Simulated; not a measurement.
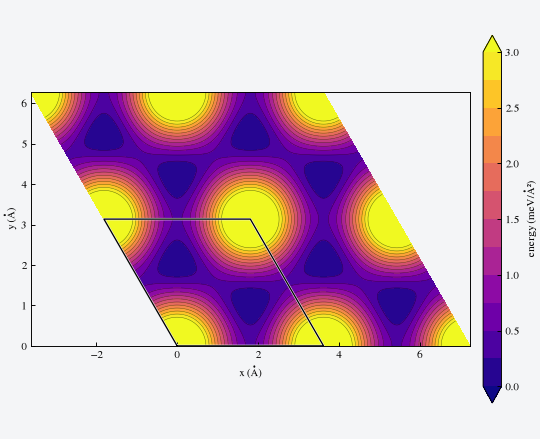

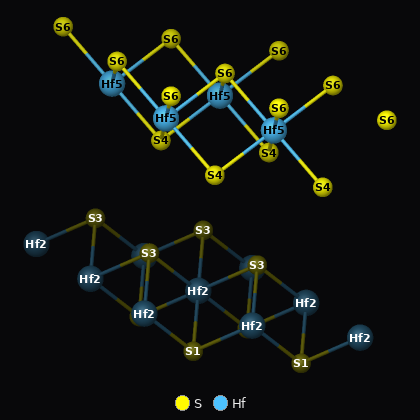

Energy landscape of a bilayer of two HfS₂ sheets (1T type), the upper one turned by 180 degrees about the normal (6 atoms in the cell). The upper layer of a bilayer is slid over the lower one; relaxed at each slide: nothing; the origin of the map has S4 above S3; the distance between the facing planes is held at 3.29 Å. Places are given modulo a cell vector. The map is drawn in real space over the plane of the slide. The grid has 6 × 6 points; 7 points were computed and 29 follow by symmetry. Energies: meV/Å², counted from the lowest grid point. At a held distance the lowest stacking need not be the one that binds best once the distance relaxes. All numbers below come from DFT PBE+D3(BJ), scalar-relativistic, plane waves, PAW. Settings: cutoff 420 eV, k-mesh 9×9×1, gaussian smearing 0.05 eV, no spin polarisation.

Drawn: filled contours, the outline of one cell of the 2 × 2 shown, one colour for all values above the top of the scale. Between grid points the surface is interpolated. The second picture is the structure at the lowest point; the lower layer is drawn fainter.

Where are the wells?

Answer. The lowest grid point is at (2/6, 4/6) of the cell vectors; the map holds 2 wells of about this depth. The highest grid point, (0/6, 0/6) of the cell vectors, lies 4.29 meV/Å² above the lowest. On the interpolated surface the easiest way out of the lowest well to a well of about the same depth near (4/6, 2/6) of the cell vectors passes a barrier of about 0.46 meV/Å². Facing atoms of the upper layer at the lowest point: S above S of a deeper plane, the Hf behind them above S; at the highest: S above S, the Hf behind them above Hf.

The values on the grid:

```
second ↓, first →   0/6   1/6   2/6   3/6   4/6   5/6
              5/6  3.33  1.88  0.46  0.46  1.88  3.33
              4/6  1.41  0.46  0.00  0.46  1.41  1.88
              3/6  0.46  0.46  0.46  0.46  0.46  0.46
              2/6  1.41  1.88  1.41  0.46  0.00  0.46
              1/6  3.33  3.33  1.88  0.46  0.46  1.88
              0/6  4.29  3.33  1.41  0.46  1.41  3.33
```

Time for the 7 points that were run: 93 s on 1 thread of AMD EPYC 9R45 96-Core Processor (Zen 5) (shared host).

PAW datasets: the set soft_1.
